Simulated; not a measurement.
System: SnO₂ (space group Fm-3m).

How it was computed, with an electronic-structure code: plane-wave DFT, no spin polarisation; energies at scaled volumes of the given cell, shape and fractions fixed, counted from the fit's minimum, third-order Birch-Murnaghan fit. All runs: no spin polarisation.

- k mesh: 9×9×9
- occupations: Fermi–Dirac
- smearing width: 0.05 eV
- potentials: built-in PAW

Settings that differ: r2SCAN: density cutoff 2000 eV, wave cutoff 500 eV; PBEsol: density cutoff 1680 eV, wave cutoff 420 eV.

What does the calculation give for the pressure against volume, with one curve for each functional? The cases: r2SCAN; PBEsol.

The fitted equilibrium volumes, smallest first, are r2SCAN 10.842, PBEsol 10.955 Å³/atom. The fitted bulk moduli, smallest first, are PBEsol 205.8, r2SCAN 228.2 GPa. For r2SCAN, the pressure falls from 3.34 GPa at volume 10.69 Å³/atom to −18.55 GPa at 12.05 Å³/atom, and changes sign near 10.85 Å³/atom. For PBEsol, the pressure falls from 5.37 GPa at volume 10.69 Å³/atom to −15.74 GPa at 12.05 Å³/atom, and changes sign near 10.96 Å³/atom.

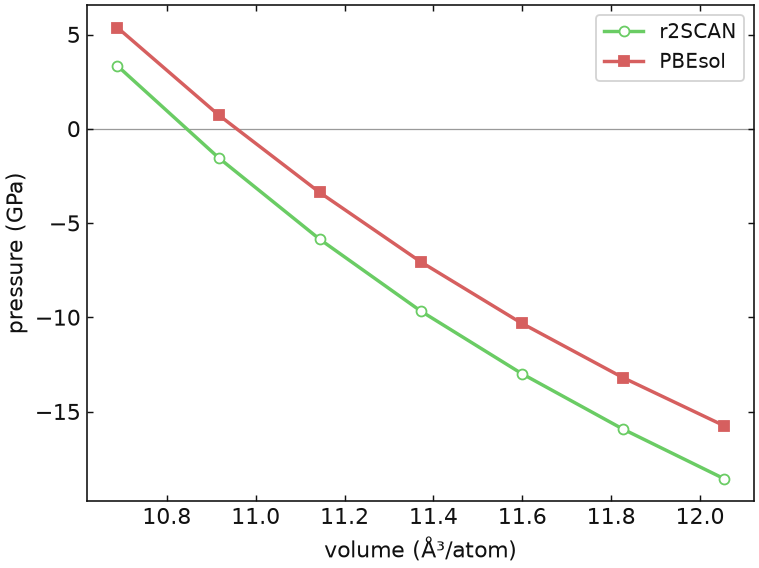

Wall times with 3 atoms in the input: PBEsol single point (7 runs), 1.1 to 1.8 s each; r2SCAN single point (7 runs), 2.2 to 3.7 s each; PBEsol equation of state, 10 s; r2SCAN equation of state, 21 s. They ran on one thread of Intel Xeon at 2.3 GHz. This isn't a like-for-like benchmark. The hosts were shared, so the times are rough. The program was a development build.
